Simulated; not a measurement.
# Calculations on ZnSe

## 1. Scan

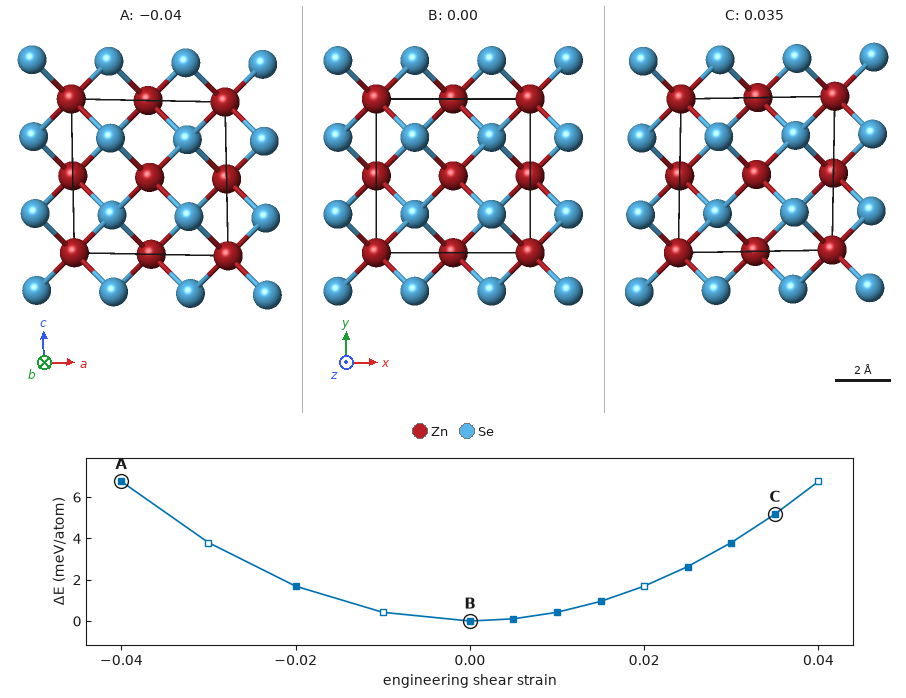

Solid ZnSe (F-43m): the cell is strained in shear in the xy plane, with the atoms kept at their fractional coordinates. x, y and z are the Cartesian axes of the input. The lettered frames are marked on the plot. Hollow markers are points alike by symmetry, not computed again. The picture is a ball-and-stick view of the conventional cell (4 times the calculation's cell), seen along the b axis. Lengths and directions refer to the drawn axes.

Computed with DFT r2SCAN, scalar-relativistic, plane waves, PAW. (plane-wave cutoff 500 eV; k-point mesh 8 × 8 × 8; occupations gaussian; smearing width 0.05 eV; no spin polarisation). Energies (free energies at the smearing named) are counted from the relaxed crystal.

Question: Read off the main features of the energy profile.

Answer: The lowest computed point lies at the strain 0.00 (0.00 meV/atom). The curvature at zero strain, (1/V) d²E/dε², is about 60 GPa; it is C₆₆ with clamped ions. The distortion takes the space group from F-43m to Imm2. At the strain −0.04 the cell of the drawing goes a 5.666 → 5.667 Å, c 5.666 → 5.667 Å, β 90.0° → 92.3°.

The computed points:

```csv
engineering shear strain,ΔE (meV/atom)
−0.040,6.76
−0.030,3.80
−0.020,1.69
−0.010,0.42
0.000,0.00
0.005,0.11
0.010,0.42
0.015,0.95
0.020,1.69
0.025,2.64
0.030,3.80
0.035,5.17
0.040,6.76
```

Points that are alike by symmetry were computed once.

## 2. Vibrations

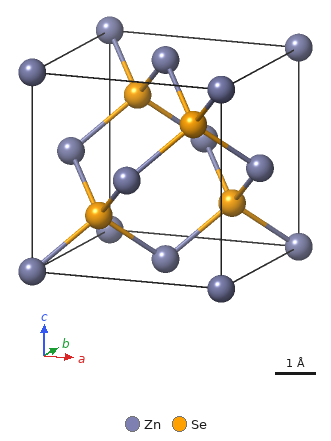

Phonons of solid ZnSe relaxed at 25 GPa, space group F-43m (No. 216), at the zone centre. A ball-and-stick model of the conventional cell (4 times the calculation's cell), seen slightly off an axis. Lengths and directions refer to the drawn axes.

The calculation used an electronic-structure code, DFT PBEsol, scalar-relativistic, plane waves, PAW. Settings: plane-wave cutoff 420 eV; k-point mesh 10 × 10 × 10; occupations fixed; target pressure 25 GPa; no spin polarisation.

Frequencies are those without the non-analytic (LO–TO) term.

Question: Give the spectrum at this point.

Answer: The calculation's cell holds 2 atoms, so there are 3 optical modes, in 1 level. The optical modes span T₂. No level is unstable.

```csv
level,symmetry,frequency (cm⁻¹),activity
1,T₂,300,infrared- and Raman-active
```

The modes drawn as arrows (one member of each degenerate set):

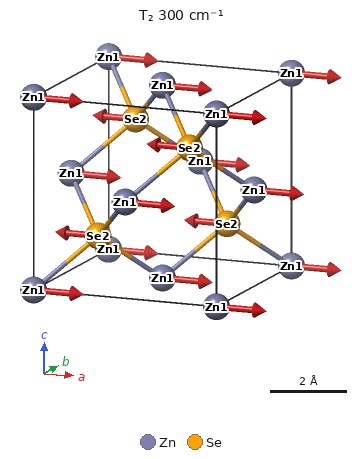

## 3. Vibrations

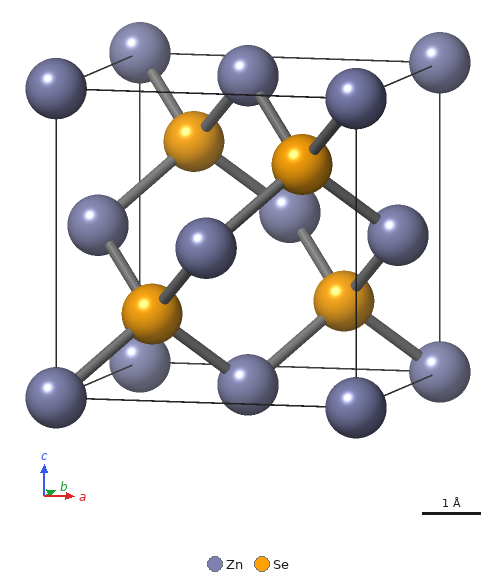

Lattice vibrations of a crystal of ZnSe relaxed at 8 GPa, space group F-43m (No. 216), at the zone centre. The picture is a ball-and-stick view of the conventional cell (4 times the calculation's cell), seen slightly off an axis. Lengths and directions refer to the drawn axes.

The calculation used an electronic-structure code, DFT PBEsol, scalar-relativistic, plane waves, PAW. (plane-wave cutoff 420 eV; k-point mesh 8 × 8 × 8; occupations fixed; target pressure 8 GPa; no spin polarisation)

Frequencies are those without the non-analytic (LO–TO) term.

Question: Give the spectrum at this point.

Answer: The calculation's cell holds 2 atoms, so there are 3 optical modes, in 1 level. The optical modes span T₂. No level is unstable.

| level | symmetry | frequency (cm⁻¹) | activity |
| --- | --- | --- | --- |
| 1 | T₂ | 246 | infrared- and Raman-active |

The displacement patterns (one member of each degenerate set):

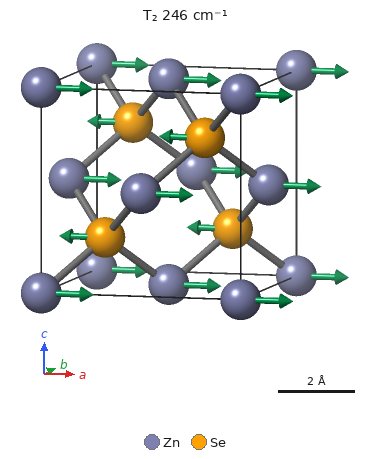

## 4. One mode

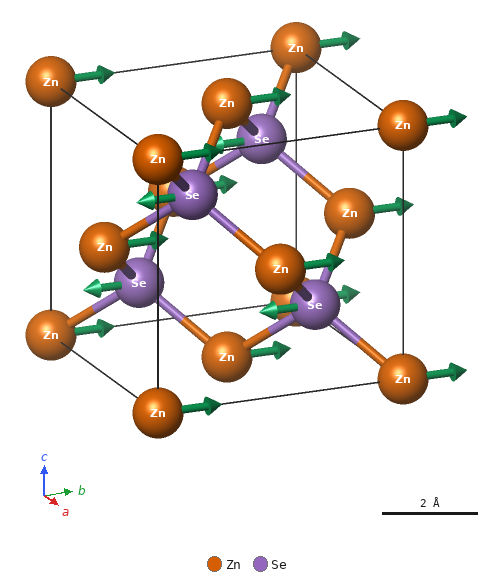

One vibrational mode of a crystal of ZnSe at the zone centre. The green arrows give the relative displacements of the atoms. A ball-and-stick model of the conventional cell (4 times the calculation's cell), seen from a free direction. Lengths and directions refer to the drawn axes.

These are results of DFT PBEsol, scalar-relativistic, plane waves, PAW, not measurements. Settings: plane-wave cutoff 420 eV; k-point mesh 8 × 8 × 8; occupations fixed; no spin polarisation.

Frequencies are those without the non-analytic (LO–TO) term.

Question: Describe the mode and give its frequency.

Answer: This is the T₂ mode (triply degenerate; one member of the set is drawn) at 209 cm⁻¹, the only optical level, infrared- and Raman-active by symmetry. The Zn sublattice moves against the Se sublattice, along b; the kinetic energy is shared as Zn 55 %, Se 45 %. Its infrared intensity is 7.9 (D/Å)²/amu for the set. The value is the transverse one; the longitudinal partner lies at 246 cm⁻¹.

## 5. Softest mode

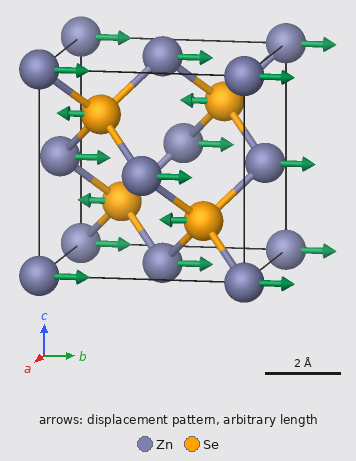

The lowest optical mode of crystalline ZnSe at 0.98 times its rest volume, space group F-43m (No. 216), at the zone centre. Displacements are drawn as green arrows; their common scale and sign are arbitrary. The picture is a ball-and-stick view of the conventional cell (4 times the calculation's cell), seen slightly off an axis. Lengths and directions refer to the drawn axes.

The calculation used DFT PBEsol, scalar-relativistic, plane waves, PAW. (plane-wave cutoff 420 eV; k-point mesh 8 × 8 × 8; occupations fixed; no spin polarisation)

Frequencies are those without the non-analytic (LO–TO) term.

Is the structure stable against all modes at this point?

Yes: this softest mode has a real frequency, and so have all others here. That speaks for this wave vector alone: the rest of the zone isn't judged here. This is the T₂ mode (triply degenerate; one member of the set is drawn) at 26.8 meV, the only optical level, infrared- and Raman-active by symmetry. The Zn sublattice moves against the Se sublattice, along b; the kinetic energy is shared as Zn 55 %, Se 45 %. Its infrared intensity is 7.6 (D/Å)²/amu for the set. The value is the transverse one; the longitudinal partner lies at 252 cm⁻¹.

## 6. Softest mode

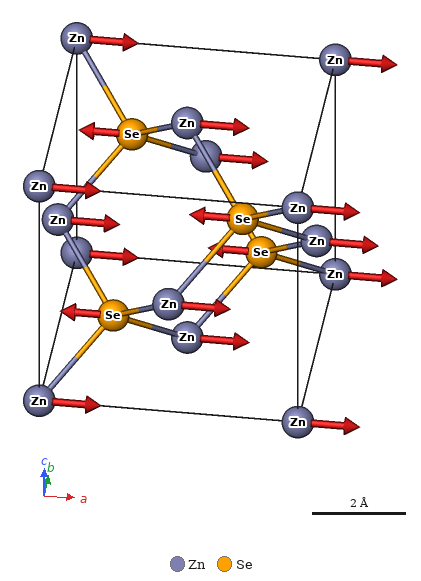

The lowest optical mode of a crystal of ZnSe at 1.02 times its rest volume, space group F-43m (No. 216), at the zone centre. Displacements are drawn as red arrows; their common scale and sign are arbitrary. The picture is a ball-and-stick view of the conventional cell (4 times the calculation's cell), seen from a free direction. Lengths and directions refer to the drawn axes.

Theory: DFT PBEsol, scalar-relativistic, plane waves, PAW.

Input
```yaml
crystal:
  lattice:
    - [0.0, 2.8352537814, 2.8352537814]
    - [2.8352537814, 0.0, 2.8352537814]
    - [2.8352537814, 2.8352537814, 0.0]
  atoms:
    - { symbol: Zn, position: [0.0, 0.0, 0.0] }
    - { symbol: Se, position: [0.75, 0.75, 0.75] }
basis:
  ecutwfc: 420
kpoints:
  mp_grid: { grid: [8, 8, 8] }
hamiltonian:
  xc: pbesol
scf:
  occupations: { method: fixed }
output:
  eigenvalues: true
phonons:
  method: dfpt
  dielectric: true
  rigid_motions: translations
  eigenvectors: true
```

Launched with:
```bash
dft run input.yaml --threads 1 --pin off --max-ram 3072MiB --backend cpu --events-out ev --progress --plain --runs-dir out
```

Frequencies are those without the non-analytic (LO–TO) term.

Is the structure stable against all modes at this point?

Answer. Yes: this softest mode has a real frequency, and so have all others here. That speaks for this wave vector alone: the rest of the zone isn't judged here. This is the T₂ mode (triply degenerate; one member of the set is drawn) at 202 cm⁻¹, the only optical level, infrared- and Raman-active by symmetry. The Zn sublattice moves against the Se sublattice, along a; the kinetic energy is shared as Zn 55 %, Se 45 %. Its infrared intensity is 8.1 (D/Å)²/amu for the set. The value is the transverse one; the longitudinal partner lies at 240 cm⁻¹.

Wall-clock times, where recorded: r2SCAN single point (9 runs, 2 atoms), 13 to 24 s each; PBEsol phonon run (5 runs), 53 s to 9.2 min each. They ran on one thread of various AMD EPYC, Arm Neoverse and Intel Xeon processors. Each time covers all that its run computed. The hosts were shared with other jobs. The program was a development build.
